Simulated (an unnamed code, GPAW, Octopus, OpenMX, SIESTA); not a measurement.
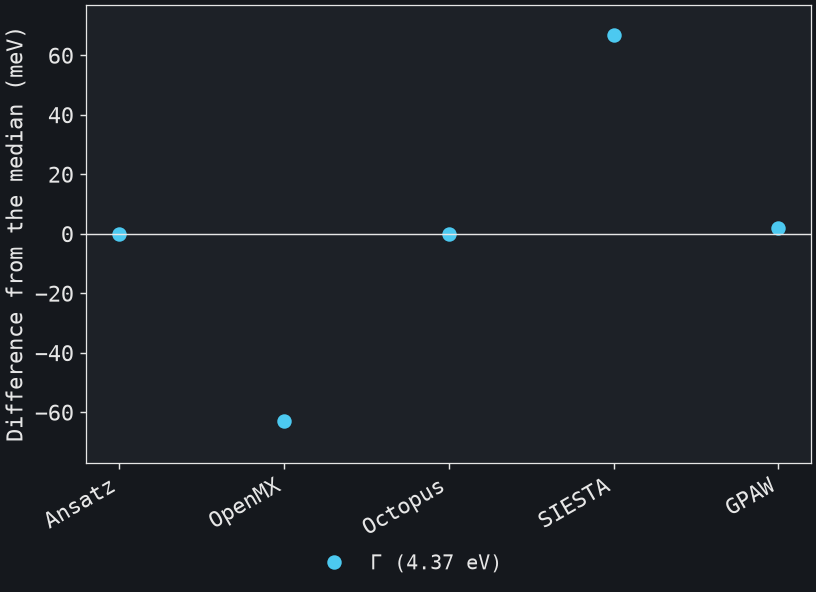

Lowest conduction level at Γ, counted from the valence-band top at Γ, for rocksalt RbBr, space group Fm-3m, 2 atoms in the primitive cell; cubic a = 6.854 Å. Five programs ran PBE (no spin polarisation, no spin-orbit coupling) on the same cell and 7×7×7 k mesh. The plot shows each result less the median of the plane-wave and real-space runs, which the legend gives.

How well do the programs agree?

The plane-wave and real-space programs (unnamed code, GPAW and Octopus) agree within 2 meV at this point. OpenMX departs by −63 meV (at Γ) and SIESTA departs by +67 meV (at Γ).

| program | kind | valence electrons | Γ (eV) |
| --- | --- | --- | --- |
| unnamed code | plane waves | 16 | 4.365 |
| OpenMX | local basis | 16 | 4.302 |
| Octopus | real-space grid | 16 | 4.365 |
| SIESTA | local basis | 16 | 4.432 |
| GPAW | plane waves | 16 | 4.367 |

Settings. Unnamed-code PAW, 420 eV cutoff, Fermi-Dirac smearing of 0.05 eV (unnamed code). OpenMX 2013 PBE set, Rb11.0-s3p2d2, Br7.0-s3p2d2, grid cutoff 300 Ry, Fermi-Dirac smearing of 0.05 eV (OpenMX 3.8.5). pseudodojo_pbe (PseudoDojo 0.5, PBE), Fermi-Dirac smearing of 0.05 eV (Octopus). PseudoDojo 0.4 standard (PBE files), Fermi-Dirac smearing of 0.05 eV (SIESTA 5.4.2). GPAW PAW data sets (gpaw-data 1.2.1), 600 eV cutoff, Fermi-Dirac smearing of 0.05 eV (GPAW).

Spin-orbit coupling is left out, which matters for Br. LDA, GGA and most meta-GGA functionals understate gaps. OpenMX and SIESTA: the basis of atomic orbitals isn't converged, which shifts gaps and empty levels.

Wall time of the runs with 2 atoms in the input: PBE single point in the unnamed code, 1 s. They ran on one thread of various Arm Neoverse and Intel Xeon processors. The hosts were shared, so the times are rough. The unnamed code was a development build.
